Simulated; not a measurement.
## Energy of MgI₂ along a shift of atoms along one path

System: MgI₂ (Cm, 3 atoms in the cell).
Method: DFT PBE, scalar-relativistic, plane waves, PAW, no spin polarisation.

The 5 runs differ only in the geometry, by a shift of atoms along one path in a fixed cell. The shift s is measured from run 3: Mg1 moves along the Cartesian direction (0.00, 0.00, 1.00). The structure derives from an entry of the Crystallography Open Database.

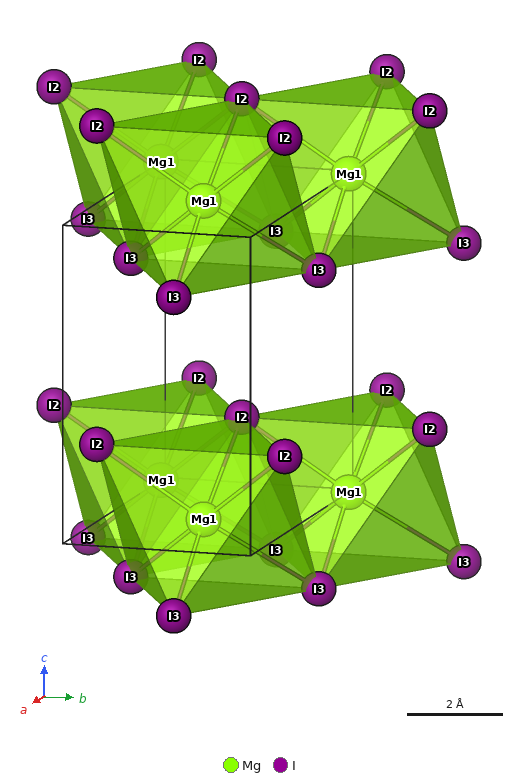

Figure 1. The structure of run 3 (polyhedral view of the cell 2 times as large as that of the calculation, set on its symmetry axes, seen slightly off an axis; polyhedra are completed across the faces of the cell; atoms are numbered from 1 in the order of the input). An atom can appear more than once, as a periodic image.

**Input of run 3**
```yaml
crystal:
  lattice:
    - [4.1537001214, 0.0, 0.0]
    - [-2.0768500607, 3.5972098248, 0.0]
    - [0.0, 0.0, 6.862]
  atoms:
    - { symbol: Mg, position: [-0.0416989854, -0.0833979708, 0.0] }
    - { symbol: I, position: [0.3333333333, 0.6666666667, 0.75763] }
    - { symbol: I, position: [0.6666666667, 0.3333333333, 0.24237] }
basis:
  ecutwfc: 420
kpoints:
  mp_grid: { grid: [6, 6, 4] }
hamiltonian:
  xc: pbe
scf:
  occupations: { method: gaussian, width: 0.05 }
output:
  forces: true
  stress: true
  eigenvalues: true
```

Command:
```bash
dft run input.yaml --threads 1 --pin off --max-ram 2560MiB --backend cpu --events-out ev --progress --plain --runs-dir out
```

Run 2 differs from it as follows:
```diff
-    - { symbol: Mg, position: [-0.0416989854, -0.0833979708, 0.0] }
+    - { symbol: Mg, position: [-0.0416989854, -0.0833979708, -0.0218595162] }
```

**Results, with one run withheld**

| run | shift s of Mg1 (Å) | free energy per atom, from the lowest run given (meV) | pressure (GPa) | gap on the mesh (eV) | force along the path (eV/Å) |
| --- | --- | --- | --- | --- | --- |
| 1 | −0.3000 | 86.40 | 2.80 | 2.81 | 1.798 |
| 2 | −0.1500 | ? | ? | ? | ? |
| 3 | 0.0000 | 0.00 | 2.12 | 3.51 | −0.106 |
| 4 | 0.1500 | 30.00 | 2.38 | 3.19 | −1.092 |
| 5 | 0.3000 | 108.57 | 3.02 | 2.77 | −2.040 |

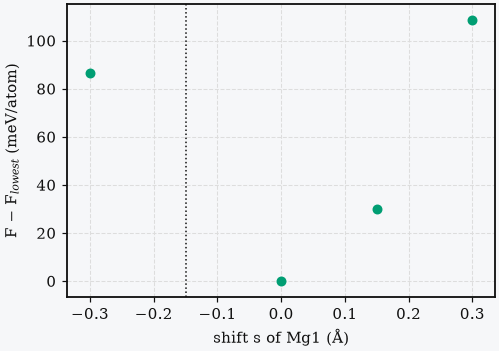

Figure 2. Free energy per atom of the runs given; the dotted line marks run 2.

What should run 2 give?

A quadratic polynomial in the coordinate, fitted to the 4 runs given, misses them by at most 0.05 meV per atom. With x = s − 0.0375, it reads F = 2.9475 + 118.2 x + 1082.8 x² (meV per atom). At run 2 it gives 18.85 meV per atom, and the run itself gives 19.31. The slope of the fit gives a force −dF/ds of 0.864 eV/Å along the path (summed over the atoms that move), and the printed forces give 0.873 eV/Å. The fit has its minimum at s = −0.0171 Å. The gap on the mesh lies between 2.77 eV (run 5) and 3.51 eV (run 3); run 2 has 3.24 eV. These are gaps of this functional on this mesh, which can miss the band edges; they aren't the measured gap.

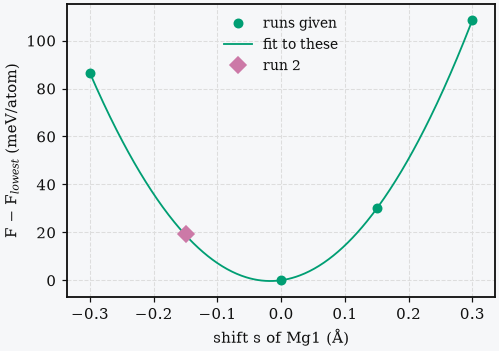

Figure 3. The fit and the withheld run.

**Output, shortened to warnings, some set-up lines, iterations and results (run 2)**
```
Basis set: ecut = 420 eV, 1973 PW (Γ), exchange–correlation on 60×60×96 points (8 copies of the dense FFT grid, shifted against one another)
Symmetry: 2 space group operations
k-points: 47 of 144 (time reversal used)
Initial density: superposition of atomic densities (neutral atoms: chi_scale 0, normalization atom), corrected by the library's trained network
[...]
SCF iter   1: F=—  HF=-16952.603691 eV  |F-HF|=—  |Δ(HF+E_count)|=         —  Δρ=7.34e-4  dr2=4.18e-4  ethr=1.77e-3  ⟨swp⟩=7.8  Hψ=6360  notcnv=0
SCF iter   2: F=—  HF=-16952.602893 eV  |F-HF|=—  |Δ(HF+E_count)|=   7.98e-4  Δρ=4.92e-4  dr2=4.42e-4  ethr=9.49e-7  ⟨swp⟩=3.0  Hψ=2816  notcnv=0
SCF iter   3: F=—  HF=-16952.602850 eV  |F-HF|=—  |Δ(HF+E_count)|=   4.31e-5  Δρ=2.91e-4  dr2=1.22e-4  ethr=9.49e-7  ⟨swp⟩=2.4  Hψ=2043  notcnv=0
SCF iter   4: F=—  HF=-16952.602902 eV  |F-HF|=—  |Δ(HF+E_count)|=   5.20e-5  Δρ=8.21e-5  dr2=1.19e-5  ethr=2.78e-7  ⟨swp⟩=2.1  Hψ=2196  notcnv=0
SCF iter   5: F=—  HF=-16952.602904 eV  |F-HF|=—  |Δ(HF+E_count)|=   1.52e-6  Δρ=4.15e-5  dr2=3.94e-6  ethr=2.70e-8  ⟨swp⟩=3.0  Hψ=2342  notcnv=0
SCF iter   6: F=—  HF=-16952.602903 eV  |F-HF|=—  |Δ(HF+E_count)|=   6.35e-7  Δρ=1.54e-5  dr2=4.34e-7  ethr=8.96e-9  ⟨swp⟩=2.0  Hψ=1536  notcnv=0
SCF iter   7: F=-16952.602903 eV  HF=-16952.602903 eV  |F-HF|=3.47e-8  |Δ(HF+E_count)|=   8.78e-8  Δρ=4.58e-6  dr2=4.55e-8  ethr=2.27e-10  ⟨swp⟩=4.2  Hψ=5849  notcnv=0
SCF 1 converged in 7 iterations: F = -16952.602903 eV  dr2 = 4.55e-8
SCF converged after 7 iterations
Free energy (F): -16952.602903 eV
Harris-Foulkes:  -16952.602903 eV  (|F-HF|=3.47e-8)
Internal energy: -16952.602903 eV  (E = F + TS)
E sigma→0 (E₀):  -16952.602903 eV
Fermi energy:    6.806162 eV
--- Per-component energies (eV) ---
  E_band       = -1124.435846
  E_kinetic    = 454.597685
  E_local      = -5847.747843  (includes V_loc(G=0)·N_el)
  E_nonlocal   = -85.463219
  E_hartree    = 2756.462142
  E_xc         = -285.530901
  E_vxc        = -295.178470  (∫ρ·V_xc dr)
  E_paw        = -9926.225289  (= ΣΔE_a)
  E_vpaw       = -863.559743  (= ΣTr[D̂ρ^β])
  E_aug_tail   = -0.000015  (compensation charges beyond the density's cutoff)
  E_ewald      = -4018.695463
  E_smearing   = -0.000000  (= −TS)
  E_closure    = -0.000000  (closes the sum)
  Σ components = -16952.602903   (vs F -16952.602903, Δ=0.00e0)
--- Forces (eV/Å), atoms counted from 1 ---
  atom   1  Mg     0.00000000     0.72704673     0.87284242
  atom   2  I      0.00000000    -0.40537196    -0.70641694
  atom   3  I      0.00000000    -0.32164866    -0.16639018
  max |Σ_I F_I| component: 3.53e-5 eV/Å
--- Stress (GPa, compression-positive) ---
        2.808866       0.000000       0.000000
        0.000000       1.624600       0.047877
        0.000000       0.047877       2.373864
  P = ⅓ Tr σ = 2.2691 GPa (22.691 kbar)
```

Timing: 5 timed runs behind this (PBE single point; inputs of 3 atoms) took 12 to 13 s of wall time each (median 12 s), on one thread of Arm Neoverse V1. The hosts were shared, so the times are rough. The program was a development build.
